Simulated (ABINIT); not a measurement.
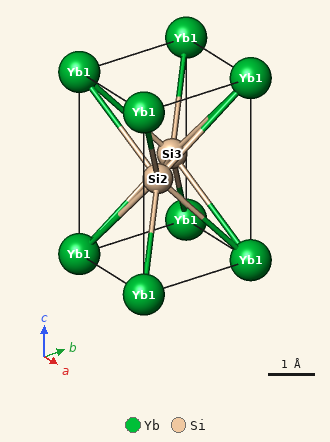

*The structure (ball-and-stick view of the cell of the calculation, seen slightly off an axis; atoms are numbered from 1 in the order of the input). An atom can appear more than once, as a periodic image.*

Near neighbours in the periodic cell (some may lie outside the picture): Yb has 12 Si at 2.99 Å; Si has 3 Si at 2.18 Å and 6 Yb at 2.99 Å.

YbSi₂: phonon calculation (part 1 of 4)

- system: YbSi₂ (P6/mmm, 3 atoms in the cell)
- method: Kohn-Sham DFT of a periodic cell, LDA, DFT+U, JTH PAW LDA v2.0, spin-polarised (ABINIT 10.8.3)

The structure derives from an entry of the Crystallography Open Database. Some settings of this run were made unusual or wrong on purpose.

Input file:
```
ndtset 2

pp_dirpath "./"
pseudos "Yb.LDA_PW-JTH.xml, Si.LDA_PW-JTH.xml"

acell 3.771 3.771 4.098 Angstrom
rprim
     1.0000000000     0.0000000000     0.0000000000
    -0.5000000000     0.8660254038     0.0000000000
     0.0000000000     0.0000000000     1.0000000000
ntypat 2
znucl 70 14
natom 3
typat 1 2 2
xred
            0.0            0.0            0.0
            2/3            1/3            1/2
            1/3            2/3            1/2

ecut 544.227725 eV
pawecutdg 40.0

ngkpt 2 2 2
nshiftk 1
shiftk 0.0 0.0 0.0

ixc 7

nband 28
occopt 3
tsmear 0.00183747

nsppol 2
spinat
     0.0000000000     0.0000000000     1.0000000000
     0.0000000000     0.0000000000     0.0000000000
     0.0000000000     0.0000000000     0.0000000000

usepawu 2
lpawu 3 -1
upawu 7.0 0.0 eV
jpawu 0.9 0.0 eV
dmatpuopt 3

nstep 75

prteig 0
prtebands 0
prtwf 0
prtden 0
prtpot 0

kptopt1 1
tolvrs1 1.0e-11
prtwf1 1
tolwfr1 1.0e-14
nbdbuf1 4
nline1 6

rfphon2 1
rfatpol2 1 3
rfdir2 1 1 1
getwfk2 1
kptopt2 2
nqpt2 1
qpt2 0.0 0.0 0.0
tolvrs2 1.0e-8
```

File mrgddb.in:
```
merged_DDB
YbSi2
2
runo_DS1_DDB
runo_DS2_DDB
```

File anaddb.abi:
```
ddb_filepath "merged_DDB"
output_file "anaddb.abo"
outdata_prefix "ana"
asr 2
chneut 0
dipdip 0
dieflag 0
enunit 0
eivec 1
nph1l 1
qph1l 0.0 0.0 0.0 1.0
```

Hardware: 1 thread of Intel Xeon (Granite Rapids), 128 GiB of memory available, shared host.

Command:
```bash
abinit run.abi > log 2>&1
mrgddb < mrgddb.in > mrgddb.log 2>&1
anaddb anaddb.abi > anaddb.log 2>&1
```

Output:
```
.Version 10.8.3 of ABINIT
 DATASET    1 : space group P6/m m m (#191); Bravais hP (primitive hexag.)
================================================================================
 Values of the parameters that define the memory need for DATASET  1.
     intxc =       0    ionmov =       0      iscf =      17    lmnmax =      32
     lnmax =       8     mgfft =      32  mpssoang =       4    mqgrid =    3001
     natom =       3  nloc_mem =       2    nspden =       2   nspinor =       1
    nsppol =       2      nsym =      24    n1xccc =       1    ntypat =       2
    occopt =       3   xclevel =       1
       mpw =         737          nfft =       28800          nkpt =           4
 PAW method is used; the additional fine FFT grid is defined by:
   mgfftf=        48    nfftf =     97200
================================================================================
================================================================================

 DATASET    2 : space group P6/m m m (#191); Bravais hP (primitive hexag.)
================================================================================
 Values of the parameters that define the memory need for DATASET  2 (RF).
     intxc =       0      iscf =       7    lmnmax =      32     lnmax =       8
     mgfft =      32  mpssoang =       4    mqgrid =    3001     natom =       3
  nloc_mem =       2    nspden =       2   nspinor =       1    nsppol =       2
      nsym =      24    n1xccc =       1    ntypat =       2    occopt =       3
   xclevel =       1
      nfft =       28800          nkpt =           8
================================================================================
================================================================================

--------------------------------------------------------------------------------
------------- Echo of variables that govern the present computation ------------
--------------------------------------------------------------------------------
 -outvars: echo values of preprocessed input variables --------
            acell      7.1261572208E+00  7.1261572208E+00  7.7440976640E+00 Bohr
              amu      1.73040000E+02  2.80855000E+01
        dmatpuopt           3
             ecut      2.00000000E+01 Hartree
           getwfk1          0
           getwfk2          1
             iscf1         17
             iscf2          7
              ixc           7
           jdtset        1    2
            jpawu      3.30743900E-02  0.00000000E+00 Hartree
           kptopt1          1
           kptopt2          2
         kptrlatt        2    0    0      0    2    0      0    0    2
          kptrlen      1.42523144E+01
            lpawu           3      -1
            natom           3
            nband1         28
            nband2         28
           nbdbuf1          4
           nbdbuf2          2
           ndtset           2
            ngfft          30      30      32
          ngfftdg          45      45      48
             nkpt1          4
             nkpt2          8
            nline1          6
            nline2          4
             nqpt1          0
             nqpt2          1
           nspden           2
           nsppol           2
            nstep          75
             nsym          24
           ntypat           2
           occopt           3
        optdriver1          0
        optdriver2          1
        pawecutdg      4.00000000E+01 Hartree
           prtden           0
        prtebands           0
           prteig           0
            prtwf1          1
            prtwf2          0
           rfphon1          0
           rfphon2          1
            rprim      1.0000000000E+00  0.0000000000E+00  0.0000000000E+00
                      -5.0000000000E-01  8.6602540380E-01  0.0000000000E+00
                       0.0000000000E+00  0.0000000000E+00  1.0000000000E+00
          spgroup         191
           spinat      0.0000000000E+00  0.0000000000E+00  1.0000000000E+00
                       0.0000000000E+00  0.0000000000E+00  0.0000000000E+00
                       0.0000000000E+00  0.0000000000E+00  0.0000000000E+00
           tolvrs1     1.00000000E-11
           tolvrs2     1.00000000E-08
           tolwfr1     1.00000000E-14
           tolwfr2     0.00000000E+00
           tsmear      1.83747000E-03 Hartree
            typat      1  2  2
            upawu      2.57245255E-01  0.00000000E+00 Hartree
          usepawu           2
           useylm           1
           xangst      0.0000000000E+00  0.0000000000E+00  0.0000000000E+00
                       1.8855000000E+00  1.0885939326E+00  2.0490000000E+00
                       8.6890409103E-17  2.1771878652E+00  2.0490000000E+00
            xcart      0.0000000000E+00  0.0000000000E+00  0.0000000000E+00
                       3.5630786104E+00  2.0571443949E+00  3.8720488320E+00
                       1.6419907617E-16  4.1142887898E+00  3.8720488320E+00
             xred      0.0000000000E+00  0.0000000000E+00  0.0000000000E+00
                       6.6666666667E-01  3.3333333333E-01  5.0000000000E-01
                       3.3333333333E-01  6.6666666667E-01  5.0000000000E-01
            znucl       70.00000   14.00000

================================================================================

 chkinp: Checking input parameters for consistency, jdtset=   1.

 chkinp: Checking input parameters for consistency, jdtset=   2.

================================================================================
== DATASET  1 ==================================================================

--- !DatasetInfo
iteration_state: {dtset: 1, }
dimensions: {natom: 3, nkpt: 4, mband: 28, nsppol: 2, nspinor: 1, nspden: 2, mpw: 737, }
cutoff_energies: {ecut:  20.0, pawecutdg:  40.0, }
electrons: {nelect:   3.20000000E+01, charge:   0.00000000E+00, occopt:   3.00000000E+00, tsmear:   1.83747000E-03, }
meta: {optdriver: 0, ionmov: 0, optcell: 0, iscf: 17, paral_kgb: 0, }
...

 Exchange-correlation functional for the present dataset will be:
  LDA: Perdew-Wang 92 LSD fit to Ceperley-Alder data - ixc=7
  J.P.Perdew and Y.Wang, PRB 45, 13244 (1992)

 Real(R)+Recip(G) space primitive vectors, cartesian coordinates (Bohr,Bohr^-1):
 R(1)=  7.1261572  0.0000000  0.0000000  G(1)=  0.1403281  0.0810185  0.0000000
 R(2)= -3.5630786  6.1714332  0.0000000  G(2)=  0.0000000  0.1620369  0.0000000
 R(3)=  0.0000000  0.0000000  7.7440977  G(3)=  0.0000000  0.0000000  0.1291306
 Unit cell volume ucvol=  3.4057460E+02 bohr^3
 Angles (23,13,12)=  9.00000000E+01  9.00000000E+01  1.20000000E+02 degrees

 Coarse grid specifications (used for wave-functions):

 getcut: wavevector=  0.0000  0.0000  0.0000  ngfft=  30  30  32
         ecut(hartree)=     20.000   => boxcut(ratio)=   2.05258

 Fine grid specifications (used for densities):

 getcut: wavevector=  0.0000  0.0000  0.0000  ngfft=  45  45  48
         ecut(hartree)=     40.000   => boxcut(ratio)=   2.16871

--- Pseudopotential description ------------------------------------------------
- pspini: atom type   1  psp file is ./Yb.LDA_PW-JTH.xml
 Pseudopotential format is: paw10
 basis_size (lnmax)=  8 (lmn_size= 32), orbitals=   0   0   1   1   2   2   3   3
 Spheres core radius: rc_sph= 2.50225171
 Shapefunction is SIN type: shapef(r)=[sin(pi*r/rshp)/(pi*r/rshp)]**2
 Radius for shape functions =  2.30948513
 Compensation charge density is not taken into account in XC energy/potential

- pspini: atom type   2  psp file is ./Si.LDA_PW-JTH.xml
 Pseudopotential format is: paw10
 basis_size (lnmax)=  4 (lmn_size=  8), orbitals=   0   0   1   1
 Spheres core radius: rc_sph= 1.90944987
 Shapefunction is BESSEL type: shapef(r,l)=aa(1,l)*jl(q(1,l)*r)+aa(2,l)*jl(q(2,l)*r)
 Radius for shape functions =  1.60149249
 Compensation charge density is not taken into account in XC energy/potential

   3.24918243E+03                                ecore*ucvol(ha*bohr**3)
--------------------------------------------------------------------------------

 ******************************************
 DFT+U Method used: AMF
 ******************************************

================================================================================

--- !BeginCycle
iteration_state: {dtset: 1, }
solver: {iscf: 17, nstep: 75, nline: 6, wfoptalg: 10, }
tolerances: {tolwfr: 1.00E-14, tolvrs: 1.00E-11, }
...

     iter   Etot(hartree)      deltaE(h)  residm     nres2   difmagsph maxmagsph
 ETOT  1  -258.20302680117    -2.582E+02 4.568E+00 2.907E+03 1.337E-01 1.337E-01
 ETOT  2  -306.98730187426    -4.878E+01 1.375E+00 5.869E+03 1.506E-01 1.696E-02
 ETOT  3  -270.28735175006     3.670E+01 4.708E-01 2.328E+03 7.762E-02 6.066E-02
 ETOT  4  -260.68780047574     9.600E+00 9.793E-02 5.742E+02 1.788E-02 7.021E-02
 ETOT  5  -261.00428523964    -3.165E-01 6.911E-03 4.494E+02 5.037E-02 1.206E-01
 ETOT  6  -259.18016964575     1.824E+00 4.547E-02 3.054E+02 8.393E-02 4.636E-02
 ETOT  7  -257.21657990829     1.964E+00 1.627E-01 1.236E+02 3.686E-02 1.198E-02
 ETOT  8  -256.53159797883     6.850E-01 2.829E-01 3.317E+01 2.315E-03 1.262E-02
 ETOT  9  -256.44269606938     8.890E-02 3.754E-01 1.306E+01 1.234E-02 2.496E-02
 ETOT 10  -256.59954592276    -1.568E-01 7.204E-01 1.312E+01 2.007E-02 4.890E-03
 ETOT 11  -256.63004544443    -3.050E-02 5.617E-04 1.245E+01 3.553E-03 8.443E-03
 ETOT 12  -256.54337704601     8.667E-02 9.061E-03 1.244E+01 1.885E-03 1.033E-02
 ETOT 13  -256.62185271341    -7.848E-02 5.606E-02 1.792E+01 1.703E-02 7.315E-03
 ETOT 14  -257.55448692475    -9.326E-01 9.396E-01 1.374E+03 1.628E-01 1.561E-01
 ETOT 15  -256.50205140877     1.052E+00 3.748E+00 1.172E+01 1.507E-01 5.438E-03
 ETOT 16  -256.46449470074     3.756E-02 7.681E-02 6.882E+00 1.099E-03 6.536E-03
 ETOT 17  -256.45812378742     6.371E-03 2.571E-03 6.166E+00 1.948E-03 4.588E-03
 ETOT 18  -256.45160752708     6.516E-03 5.154E-03 5.151E+00 3.078E-03 1.510E-03
 ETOT 19  -256.44099284994     1.061E-02 1.270E-02 2.936E+00 6.016E-04 9.091E-04
 ETOT 20  -256.43824757070     2.745E-03 1.343E-03 2.156E+00 5.239E-04 7.435E-04
 ETOT 21  -256.43845970843    -2.121E-04 2.263E-05 2.202E+00 9.490E-05 7.034E-04
 ETOT 22  -256.43939479936    -9.351E-04 2.990E-04 2.528E+00 4.192E-04 1.123E-03
 ETOT 23  -256.44333251163    -3.938E-03 1.366E-01 9.522E+00 1.509E-03 5.525E-04
 ETOT 24  -256.43259285195     1.074E-02 1.181E-02 2.445E+00 8.276E-04 7.231E-04
 ETOT 25  -256.43161308158     9.798E-04 1.094E-03 1.062E+00 1.186E-03 1.461E-03
 ETOT 26  -256.43531229842    -3.699E-03 4.033E-03 3.875E+00 1.630E-03 1.681E-04
 ETOT 27  -256.43461096296     7.013E-04 3.352E-05 3.657E+00 1.159E-03 1.310E-03
 ETOT 28  -256.43257252106     2.038E-03 7.185E-04 2.063E+00 9.512E-03 1.082E-02
 ETOT 29  -256.43163672772     9.358E-04 4.540E-04 6.758E-01 8.274E-03 2.548E-03
 ETOT 30  -256.43108441977     5.523E-04 1.148E-03 3.960E-03 5.848E-03 3.300E-03
 ETOT 31  -256.43110980945    -2.539E-05 1.042E-04 2.006E-02 4.419E-04 3.742E-03
 ETOT 32  -256.43111311158    -3.302E-06 2.152E-06 1.260E-02 6.969E-04 3.045E-03
 ETOT 33  -256.43110495721     8.154E-06 2.362E-05 3.911E-03 2.600E-03 4.454E-04
 ETOT 34  -256.43110001068     4.947E-06 1.052E-05 5.374E-04 1.852E-03 1.406E-03
 ETOT 35  -256.43109986789     1.428E-07 1.782E-06 1.093E-04 8.766E-05 1.318E-03
 ETOT 36  -256.43110007253    -2.046E-07 1.469E-07 1.394E-05 1.540E-04 1.164E-03
 ETOT 37  -256.43110012958    -5.705E-08 4.506E-08 2.509E-06 1.986E-04 9.659E-04
 ETOT 38  -256.43110014231    -1.273E-08 9.696E-09 1.609E-06 1.473E-04 8.186E-04
 ETOT 39  -256.43110014468    -2.374E-09 1.813E-08 2.928E-07 2.702E-04 5.483E-04
 ETOT 40  -256.43110014613    -1.447E-09 1.116E-08 7.420E-08 1.652E-04 3.832E-04
 ETOT 41  -256.43110014694    -8.091E-10 2.511E-09 1.798E-08 9.071E-05 2.925E-04
 ETOT 42  -256.43110014736    -4.169E-10 3.554E-09 5.452E-09 9.410E-05 1.984E-04
 ETOT 43  -256.43110014762    -2.652E-10 2.035E-09 8.337E-09 6.200E-05 1.364E-04
 ETOT 44  -256.43110014799    -3.704E-10 1.587E-09 4.493E-08 5.396E-05 8.240E-05
 ETOT 45  -256.43110014809    -9.334E-11 5.358E-09 4.346E-09 9.975E-05 2.308E-05
 ETOT 46  -256.43110014871    -6.211E-10 2.520E-10 2.007E-09 1.320E-05 2.592E-05
 ETOT 47  -256.43110014876    -5.201E-11 1.605E-10 2.831E-09 1.814E-05 7.778E-06
 ETOT 48  -256.43110014876    -1.478E-12 7.313E-10 1.786E-09 3.530E-05 2.752E-05
 ETOT 49  -256.43110014877    -6.935E-12 2.260E-10 3.665E-10 2.046E-05 7.057E-06
 ETOT 50  -256.43110014881    -4.093E-11 8.420E-12 2.119E-11 1.995E-07 6.897E-06
 ETOT 51  -256.43110014881    -7.390E-13 5.439E-12 1.126E-11 3.303E-06 3.595E-06
 ETOT 52  -256.43110014881     1.478E-12 8.886E-12 4.075E-12 4.421E-06 8.268E-07
 ETOT 53  -256.43110014881    -3.183E-12 1.018E-13 5.472E-13 1.860E-07 1.013E-06
 ETOT 54  -256.43110014881    -1.023E-12 7.591E-14 4.065E-13 1.768E-07 8.360E-07
 ETOT 55  -256.43110014881     3.297E-12 3.300E-13 7.710E-14 7.575E-07 7.851E-08
 ETOT 56  -256.43110014881    -3.695E-12 3.518E-14 2.592E-14 1.347E-07 2.132E-07
 ETOT 57  -256.43110014881     6.253E-13 9.702E-15 5.675E-15 1.608E-07 5.238E-08

 At SCF step   57  max residual=  9.70E-15 < tolwfr=  1.00E-14 AND nres2   =  5.67E-15 < tolvrs=  1.00E-11 =>converged.

 Cartesian components of stress tensor (hartree/bohr^3)
  sigma(1 1)= -5.98454023E-04  sigma(3 2)=  0.00000000E+00
  sigma(2 2)= -5.98454024E-04  sigma(3 1)=  0.00000000E+00
  sigma(3 3)=  2.82421858E-04  sigma(2 1)=  0.00000000E+00
```

Time and hardware: the LDA+U phonon run behind this took 3.1 min on one thread of Intel Xeon 6975P-C (Granite Rapids). The machine was shared with other jobs.
